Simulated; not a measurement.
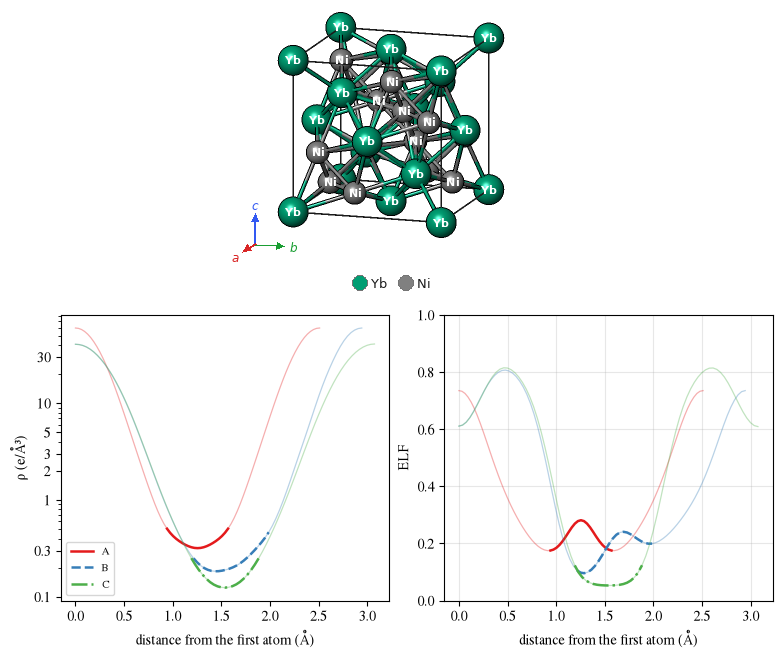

The picture shows: YbNi$_{2}$. Valence charge density (pseudo) and electron localisation function along straight lines between neighbouring atoms. Thin, pale parts lie inside the atomic spheres. The structure is drawn too.

Space group Fd-3m; no Hubbard U on the f states and no spin–orbit coupling; the program warned that a starting moment wasn't kept; spin-polarised.

The calculation used Kohn-Sham DFT of a periodic cell, revPBE with D4, built-in PAW.

In a PAW calculation such maps are meaningful between the atoms, not at the nuclei.

```yaml
crystal:
  lattice:
    - [7.09900, 0.00000, 0.00000]
    - [0.00000, 7.09900, 0.00000]
    - [0.00000, 0.00000, 7.09900]
  atoms:
    - { symbol: Yb, position: [0.25000, 0.25000, 0.25000] }
    - { symbol: Yb, position: [0.75000, 0.75000, 0.25000] }
    - { symbol: Yb, position: [0.75000, 0.25000, 0.75000] }
    - { symbol: Yb, position: [0.25000, 0.75000, 0.75000] }
    - { symbol: Yb, position: [0.00000, 0.00000, 0.00000] }
    - { symbol: Yb, position: [0.50000, 0.50000, 0.00000] }
    - { symbol: Yb, position: [0.50000, 0.00000, 0.50000] }
    - { symbol: Yb, position: [0.00000, 0.50000, 0.50000] }
    - { symbol: Ni, position: [0.87500, 0.12500, 0.37500] }
    - { symbol: Ni, position: [0.37500, 0.62500, 0.37500] }
    - { symbol: Ni, position: [0.37500, 0.12500, 0.87500] }
    - { symbol: Ni, position: [0.87500, 0.62500, 0.87500] }
    - { symbol: Ni, position: [0.87500, 0.37500, 0.12500] }
    - { symbol: Ni, position: [0.37500, 0.87500, 0.12500] }
    - { symbol: Ni, position: [0.37500, 0.37500, 0.62500] }
    - { symbol: Ni, position: [0.87500, 0.87500, 0.62500] }
    - { symbol: Ni, position: [0.62500, 0.37500, 0.37500] }
    - { symbol: Ni, position: [0.12500, 0.87500, 0.37500] }
    - { symbol: Ni, position: [0.12500, 0.37500, 0.87500] }
    - { symbol: Ni, position: [0.62500, 0.87500, 0.87500] }
    - { symbol: Ni, position: [0.62500, 0.12500, 0.12500] }
    - { symbol: Ni, position: [0.12500, 0.62500, 0.12500] }
    - { symbol: Ni, position: [0.12500, 0.12500, 0.62500] }
    - { symbol: Ni, position: [0.62500, 0.62500, 0.62500] }
```

> Which curve belongs to which contact (Ni–Ni, Yb–Ni and Yb–Yb)? The first atom named is at distance zero.

Curve A: Ni–Ni (2.51 Å): the density is about 0.32 e/Å³ at the midpoint; the ELF is about 0.30 at the midpoint (no localised pair shows between them). Curve B: Yb–Ni (2.94 Å): the density is about 0.18 e/Å³ at the midpoint; the ELF is about 0.15 at the midpoint: no shared electron pair shows on this line. Curve C: Yb–Yb (3.07 Å): ρ is about 0.12 e/Å³ halfway; the ELF is about 0.05 at the midpoint; no shared electron pair shows on this line.

The revPBE+D4 single point behind this (6 atoms in its input) took 19 s of wall time on 2 threads of Intel Xeon 6975P-C (Granite Rapids), with a peak memory of 0.68 GiB. Command: `dft run input.yaml --threads 2 --pin off --max-ram 5120MiB --backend cpu --events-out ev --progress --plain --runs-dir out`. The host was shared, and the program was a development build.
